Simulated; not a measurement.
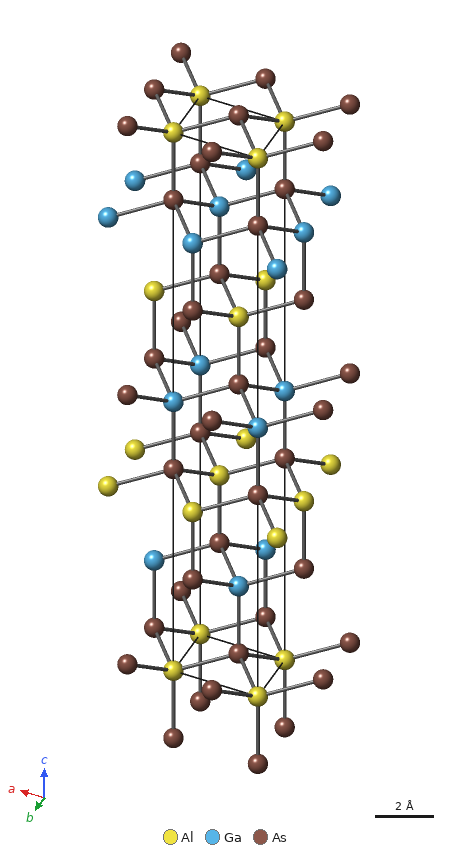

Ball-and-stick drawing of the structure, looking from a general direction. The conventional unit cell is drawn as a box. Bonded neighbours in the next cells are drawn too.

The composition is AlGaAs2.

Question: What is the coordination of Ga?

Answer: Each Ga has four As in a tetrahedral arrangement at about 2.5 Å.

Question: Which atoms are bonded to Al?

Answer: Each Al has four As in a tetrahedral arrangement at about 2.5 Å.

Question: How do the bonded atoms link up through the crystal?

Answer: The bonds build a three-dimensional framework.

The structure comes from a structure listed in the Materials Project. Earlier steps of the study may have refined or changed the cell and positions. A calculation with the program used it as input.

Cost: a run of the r2SCAN single point behind this (4 atoms in its input) took 3.1 min of wall time on one thread of Intel Xeon 6975P-C (Granite Rapids), with a peak memory of 1.6 GiB. The host was shared, so the time is rough. The program was a development build.
